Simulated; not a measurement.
## Geometry relaxation of C25H3 (part 3 of 3)

C25H3 (slab, 28 atoms in the cell); DFT PBE+D3(BJ), scalar-relativistic, plane waves, PAW, no spin polarisation; cutoff 420 eV, 6×6×1 k-mesh, Gaussian smearing of 0.1 eV. The structure derives from an entry of the Crystallography Open Database. The input holds or restrains some coordinates. It belongs to a series of runs on one base structure; here: CH3 put at a top C site.

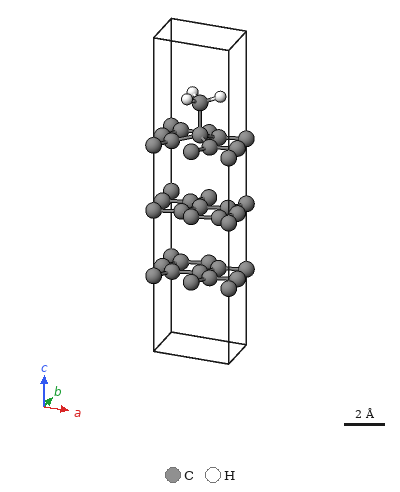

Fig. 1: The geometry at step 7 of the log (ball-and-stick view of the cell of the calculation, with the vacuum cut short, seen slightly off an axis).

### Trajectory as extended XYZ, continued
```
28
Lattice="4.9300 0.0000 0.0000 -2.4650 4.2695 0.0000 0.0000 0.0000 26.1112" Properties=species:S:1:pos:R:3:forces:R:3 step=3 energy=-6323.10757
C     0.0000    0.0000    8.5000    0.0004  -0.0002   0.0046
C    -1.2325    2.1347    8.5000    0.0000   0.0004   0.0046
C     2.4650    0.0000    8.5000   -0.0004  -0.0002   0.0046
C     1.2325    2.1347    8.5000    0.0000   0.0000   0.0056
C     0.0000    1.4232    8.5000    0.0004   0.0003  -0.0242
C    -1.2325    3.5579    8.5000    0.0000   0.0000  -0.0256
C     2.4650    1.4232    8.5000   -0.0004   0.0003  -0.0242
C     1.2325    3.5579    8.5000    0.0000  -0.0005  -0.0242
C     0.0001   -0.0001   11.8113    0.0006   0.0000   0.0034
C    -1.2325    2.1348   11.8113   -0.0003   0.0006   0.0034
C     2.4649   -0.0001   11.8113   -0.0004  -0.0005   0.0034
C     1.2325    2.1347   11.8239    0.0000   0.0000  -0.0401
C     1.2325    0.7110   11.8157   -0.0003   0.0083   0.0023
C    -0.0005    2.8466   11.8157    0.0073  -0.0039   0.0023
C     3.6975    0.7116   11.8132    0.0000   0.0000   0.0018
C     2.4655    2.8466   11.8157   -0.0071  -0.0044   0.0023
C    -0.0070    0.0042   15.0798   -0.0210  -0.0297  -0.1492
C    -1.2326    2.1265   15.0798    0.0362  -0.0033  -0.1492
C     2.4722    0.0040   15.0798   -0.0152   0.0331  -0.1492
C     1.2325    2.1347   15.4835    0.0000   0.0000  -0.4372
C    -0.0216    1.4087   15.0809    0.2990   0.1938   0.3117
C    -1.2325    3.5579   15.1257    0.0000   0.0000   0.0697
C     2.4883    1.4117   15.0809   -0.3174   0.1620   0.3117
C     1.2307    3.5838   15.0809    0.0183  -0.3559   0.3117
C     1.2325    2.1347   17.0858    0.0000   0.0000   0.0036
H     0.1978    2.3062   17.4387    0.3553   0.0212  -0.0063
H     1.6013    1.1529   17.4387   -0.1961   0.2971  -0.0063
H     1.8983    2.9451   17.4387   -0.1593  -0.3183  -0.0063
28
Lattice="4.9300 0.0000 0.0000 -2.4650 4.2695 0.0000 0.0000 0.0000 26.1112" Properties=species:S:1:pos:R:3:forces:R:3 step=4 energy=-6323.14838
C     0.0000    0.0000    8.5000   -0.0001   0.0001  -0.0024
C    -1.2325    2.1347    8.5000    0.0000  -0.0001  -0.0024
C     2.4650    0.0000    8.5000    0.0001   0.0001  -0.0024
C     1.2325    2.1347    8.5000    0.0000   0.0000  -0.0015
C     0.0000    1.4232    8.5000   -0.0009  -0.0005  -0.0334
C    -1.2325    3.5579    8.5000    0.0000   0.0000  -0.0345
C     2.4650    1.4232    8.5000    0.0009  -0.0005  -0.0334
C     1.2325    3.5579    8.5000    0.0000   0.0010  -0.0334
C     0.0001   -0.0001   11.7773   -0.0020   0.0013   0.0295
C    -1.2325    2.1348   11.7773   -0.0001  -0.0024   0.0295
C     2.4649   -0.0001   11.7773    0.0021   0.0011   0.0295
C     1.2325    2.1347   11.7856    0.0000   0.0000   0.0064
C     1.2325    0.7111   11.7807   -0.0001   0.0091   0.0250
C    -0.0004    2.8466   11.7807    0.0079  -0.0045   0.0250
C     3.6975    0.7116   11.7791    0.0000   0.0000   0.0257
C     2.4654    2.8466   11.7807   -0.0078  -0.0047   0.0250
C    -0.0064    0.0040   15.1637   -0.0527   0.0024   0.0072
C    -1.2328    2.1272   15.1637    0.0242  -0.0469   0.0072
C     2.4717    0.0035   15.1637    0.0285   0.0444   0.0072
C     1.2325    2.1347   15.5544    0.0000   0.0000  -0.0123
C    -0.0193    1.4109   15.1788    0.0088   0.0117  -0.0105
C    -1.2325    3.5579   15.2116    0.0000   0.0000  -0.0146
C     2.4852    1.4126   15.1788   -0.0145   0.0018  -0.0105
C     1.2315    3.5807   15.1788    0.0057  -0.0135  -0.0105
C     1.2325    2.1347   17.1575    0.0000   0.0000   0.3611
H     0.2372    2.4615   17.5250    0.3919  -0.0709  -0.1274
H     1.4472    1.1095   17.5250   -0.1345   0.3748  -0.1274
H     2.0131    2.8333   17.5250   -0.2574  -0.3039  -0.1274
28
Lattice="4.9300 0.0000 0.0000 -2.4650 4.2695 0.0000 0.0000 0.0000 26.1112" Properties=species:S:1:pos:R:3:forces:R:3 step=6 energy=-6323.17763
C     0.0000    0.0000    8.5000    0.0003  -0.0002   0.0094
C    -1.2325    2.1347    8.5000    0.0000   0.0004   0.0094
C     2.4650    0.0000    8.5000   -0.0003  -0.0002   0.0094
C     1.2325    2.1347    8.5000    0.0000   0.0000   0.0096
C     0.0000    1.4232    8.5000    0.0004   0.0002  -0.0176
C    -1.2325    3.5579    8.5000    0.0000   0.0000  -0.0184
C     2.4650    1.4232    8.5000   -0.0004   0.0002  -0.0176
C     1.2325    3.5579    8.5000    0.0000  -0.0004  -0.0176
C     0.0000    0.0000   11.8459    0.0050  -0.0037  -0.0064
C    -1.2325    2.1347   11.8459    0.0008   0.0062  -0.0064
C     2.4650    0.0000   11.8459   -0.0057  -0.0024  -0.0064
C     1.2325    2.1347   11.8513    0.0000   0.0000   0.0179
C     1.2325    0.7112   11.8479    0.0008  -0.0043   0.0089
C    -0.0003    2.8465   11.8479   -0.0041   0.0015   0.0089
C     3.6975    0.7116   11.8482    0.0000   0.0000  -0.0063
C     2.4653    2.8465   11.8479    0.0033   0.0028   0.0089
C    -0.0077    0.0043   15.1732    0.0288  -0.0163  -0.0231
C    -1.2324    2.1259   15.1732   -0.0003   0.0331  -0.0231
C     2.4726    0.0045   15.1732   -0.0285  -0.0168  -0.0231
C     1.2325    2.1347   15.5571    0.0000   0.0000  -0.2302
C    -0.0212    1.4107   15.1839    0.0992   0.0579   0.0224
C    -1.2325    3.5579   15.2206    0.0000   0.0000  -0.0098
C     2.4864    1.4111   15.1839   -0.0998   0.0569   0.0224
C     1.2323    3.5825   15.1839    0.0006  -0.1149   0.0224
C     1.2325    2.1347   17.1459    0.0000   0.0000  -0.0981
H     0.3249    2.6260   17.4979   -0.1453   0.0882   0.1172
H     1.2608    1.1031   17.4979   -0.0038  -0.1700   0.1172
H     2.1117    2.6751   17.4979    0.1491   0.0817   0.1172
28
Lattice="4.9300 0.0000 0.0000 -2.4650 4.2695 0.0000 0.0000 0.0000 26.1112" Properties=species:S:1:pos:R:3:forces:R:3 step=7 energy=-6323.16989 accepted=F
C     0.0000    0.0000    8.5000    0.0003  -0.0002   0.0097
C    -1.2325    2.1347    8.5000    0.0000   0.0004   0.0097
C     2.4650    0.0000    8.5000   -0.0003  -0.0002   0.0097
C     1.2325    2.1347    8.5000    0.0000   0.0000   0.0101
C     0.0000    1.4232    8.5000    0.0003   0.0002  -0.0173
C    -1.2325    3.5579    8.5000    0.0000   0.0000  -0.0183
C     2.4650    1.4232    8.5000   -0.0003   0.0002  -0.0173
C     1.2325    3.5579    8.5000    0.0000  -0.0004  -0.0173
C     0.0001   -0.0001   11.8426   -0.0047   0.0031   0.0034
C    -1.2325    2.1349   11.8426   -0.0003  -0.0056   0.0034
C     2.4648   -0.0001   11.8426    0.0050   0.0025   0.0034
C     1.2325    2.1347   11.8512    0.0000   0.0000  -0.0053
C     1.2325    0.7111   11.8462   -0.0003  -0.0043   0.0004
C    -0.0004    2.8465   11.8462   -0.0036   0.0024   0.0004
C     3.6975    0.7116   11.8440    0.0000   0.0000   0.0067
C     2.4654    2.8465   11.8462    0.0039   0.0019   0.0004
C    -0.0075    0.0041   15.1639    0.0185  -0.0073  -0.0001
C    -1.2323    2.1262   15.1639   -0.0029   0.0196  -0.0001
C     2.4723    0.0044   15.1639   -0.0155  -0.0124  -0.0001
C     1.2325    2.1347   15.5239    0.0000   0.0000   0.5635
C    -0.0177    1.4127   15.1751   -0.1619  -0.0933  -0.0409
C    -1.2325    3.5579   15.2097    0.0000   0.0000  -0.0193
C     2.4830    1.4130   15.1751    0.1618  -0.0935  -0.0409
C     1.2323    3.5785   15.1751    0.0001   0.1869  -0.0409
C     1.2325    2.1347   17.1630    0.0000   0.0000  -0.5727
H     0.3268    2.6302   17.5121   -0.1685   0.0995   0.0561
H     1.2563    1.1026   17.5121   -0.0019  -0.1957   0.0561
H     2.1144    2.6714   17.5121    0.1704   0.0962   0.0561
28
Lattice="4.9300 0.0000 0.0000 -2.4650 4.2695 0.0000 0.0000 0.0000 26.1112" Properties=species:S:1:pos:R:3:forces:R:3 step=8 energy=-6323.18209
C     0.0000    0.0000    8.5000    0.0002  -0.0001   0.0104
C    -1.2325    2.1347    8.5000    0.0000   0.0003   0.0104
C     2.4650    0.0000    8.5000   -0.0002  -0.0001   0.0104
C     1.2325    2.1347    8.5000    0.0000   0.0000   0.0108
C     0.0000    1.4232    8.5000    0.0001   0.0000  -0.0164
C    -1.2325    3.5579    8.5000    0.0000   0.0000  -0.0172
C     2.4650    1.4232    8.5000   -0.0001   0.0000  -0.0164
C     1.2325    3.5579    8.5000    0.0000  -0.0001  -0.0164
C     0.0001   -0.0001   11.8484   -0.0003   0.0001   0.0005
C    -1.2325    2.1348   11.8484    0.0000  -0.0003   0.0005
C     2.4649   -0.0001   11.8484    0.0003   0.0002   0.0005
C     1.2325    2.1347   11.8559    0.0000   0.0000   0.0035
C     1.2325    0.7111   11.8514    0.0000  -0.0012   0.0006
C    -0.0004    2.8465   11.8514   -0.0011   0.0006   0.0006
C     3.6975    0.7116   11.8501    0.0000   0.0000  -0.0005
C     2.4654    2.8465   11.8514    0.0011   0.0006   0.0006
C    -0.0072    0.0040   15.1696   -0.0063   0.0051  -0.0026
C    -1.2324    2.1265   15.1696   -0.0013  -0.0080  -0.0026
C     2.4721    0.0042   15.1696    0.0075   0.0029  -0.0026
C     1.2325    2.1347   15.5505    0.0000   0.0000  -0.0075
C    -0.0197    1.4116   15.1818   -0.0123  -0.0065  -0.0037
C    -1.2325    3.5579   15.2164    0.0000   0.0000  -0.0089
C     2.4848    1.4119   15.1818    0.0118  -0.0074  -0.0037
C     1.2323    3.5807   15.1818    0.0005   0.0139  -0.0037
C     1.2325    2.1347   17.1504    0.0000   0.0000   0.0663
H     0.3235    2.6365   17.5098    0.0610  -0.0272  -0.0043
H     1.2525    1.0967   17.5098   -0.0070   0.0664  -0.0043
H     2.1215    2.6711   17.5098   -0.0540  -0.0392  -0.0043
28
Lattice="4.9300 0.0000 0.0000 -2.4650 4.2695 0.0000 0.0000 0.0000 26.1112" Properties=species:S:1:pos:R:3:forces:R:3 step=9 energy=-6323.18277
C     0.0000    0.0000    8.5000    0.0002  -0.0001   0.0112
C    -1.2325    2.1347    8.5000    0.0000   0.0003   0.0112
C     2.4650    0.0000    8.5000   -0.0002  -0.0001   0.0112
C     1.2325    2.1347    8.5000    0.0000   0.0000   0.0115
C     0.0000    1.4232    8.5000    0.0001   0.0000  -0.0153
C    -1.2325    3.5579    8.5000    0.0000   0.0000  -0.0161
C     2.4650    1.4232    8.5000   -0.0001   0.0000  -0.0153
C     1.2325    3.5579    8.5000    0.0000  -0.0001  -0.0153
C     0.0001    0.0000   11.8538    0.0008  -0.0005   0.0009
C    -1.2325    2.1348   11.8538    0.0000   0.0009   0.0009
C     2.4649    0.0000   11.8538   -0.0008  -0.0004   0.0009
C     1.2325    2.1347   11.8614    0.0000   0.0000   0.0011
C     1.2325    0.7111   11.8569    0.0000  -0.0003   0.0007
C    -0.0004    2.8465   11.8569   -0.0003   0.0001   0.0007
C     3.6975    0.7116   11.8555    0.0000   0.0000  -0.0003
C     2.4654    2.8465   11.8569    0.0003   0.0002   0.0007
C    -0.0072    0.0042   15.1800   -0.0010   0.0007   0.0017
C    -1.2325    2.1264   15.1800   -0.0001  -0.0013   0.0017
C     2.4722    0.0042   15.1800    0.0012   0.0005   0.0017
C     1.2325    2.1347   15.5647    0.0000   0.0000  -0.0118
C    -0.0198    1.4117   15.1933    0.0017   0.0012   0.0051
C    -1.2325    3.5579   15.2258    0.0000   0.0000   0.0092
C     2.4848    1.4118   15.1933   -0.0019   0.0009   0.0051
C     1.2324    3.5807   15.1933    0.0001  -0.0021   0.0051
C     1.2325    2.1347   17.1664    0.0000   0.0000  -0.0157
H     0.3330    2.6483   17.5268    0.0003   0.0014   0.0030
H     1.2374    1.0990   17.5268   -0.0014  -0.0005   0.0030
H     2.1270    2.6569   17.5268    0.0011  -0.0010   0.0030
```

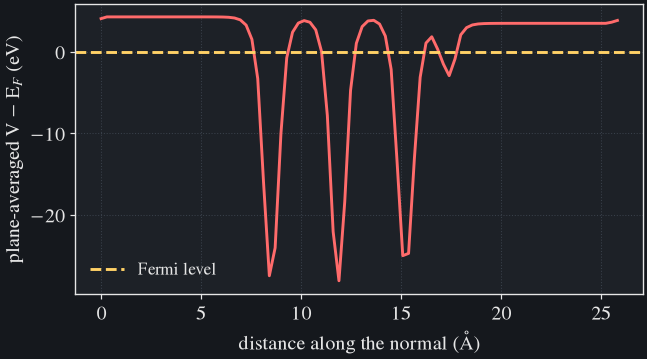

Fig. 2: Plane average of the electrostatic potential energy of an electron across the cell, from the Fermi level. The vacuum level lies 3.49 eV above the Fermi level on the upper side and 4.28 eV on the lower.

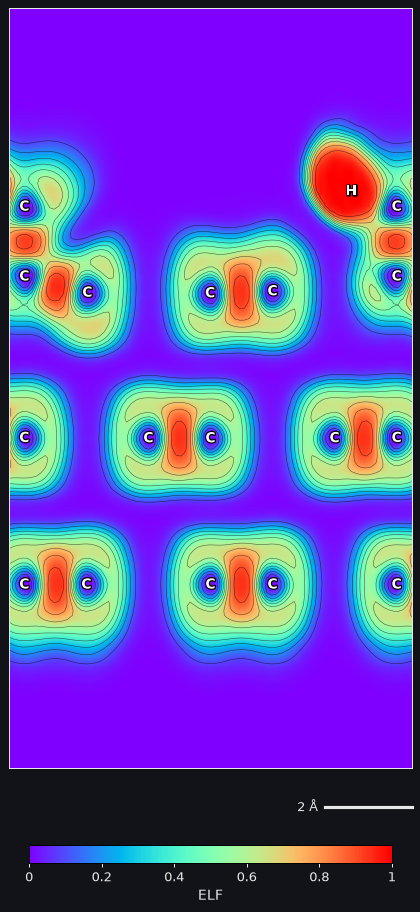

Fig. 3: ELF on the (110) plane of the calculation cell, a cut from vacuum to vacuum. The section cuts through C and H sites. C–H (1.10 Å): the ELF climbs to about 1 towards the hydrogen, as it does in any bond to H (a covalent bond by its length). C–C (1.42 Å): the ELF peaks at about 0.95 between the atoms (localised, shared-pair bonding). C–C (1.49 Å): the ELF peaks at about 0.95 between the atoms, which marks localised, shared-pair bonding. The fields are those of the smooth PAW valence density.

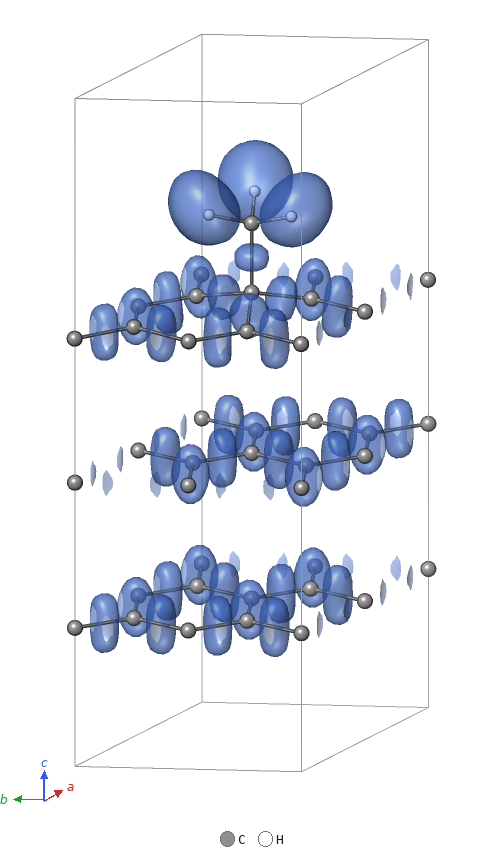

Fig. 4: Isosurface of the ELF at 0.8 (blue), seen at an oblique angle. Core shells and regions of very low density are left out. Sticks mark near contacts. The ELF exceeds this value in 37 regions between bonded C–C atoms (shared pairs) and three regions around hydrogen nuclei, counted in one cell of 28 atoms. Profiles from the grid: C–H (1.10 Å): the ELF climbs to about 1 towards the hydrogen (a covalent bond by its length). C–C (1.41 Å): the ELF peaks at about 0.95 between the atoms (localised, shared-pair bonding).

### Results in brief

```json
{"quantity": "outcome", "value": "converged under the restraints of the input"}
{"quantity": "electrons treated", "value": "103"}
{"quantity": "free energy", "value": "−6323.1828 eV"}
{"quantity": "work function, top face", "value": "3.49 eV"}
{"quantity": "work function, bottom face", "value": "4.28 eV"}
{"quantity": "Fermi energy", "value": "0.610 eV"}
{"quantity": "gap on the k-point mesh", "value": "none (metallic)"}
{"quantity": "final volume", "value": "549.60 Å³"}
{"quantity": "work function (upper face)", "value": "3.49 eV"}
{"quantity": "largest force (length of the vector) at the end, held atoms and coordinates included", "value": "0.016 eV/Å"}
{"quantity": "wall time", "value": "80 s (CPU time 5 min)"}
{"quantity": "peak memory", "value": "1.3 GiB"}
```

### Remarks

The program warns: the exchange-correlation potential is rough where the density is thin.
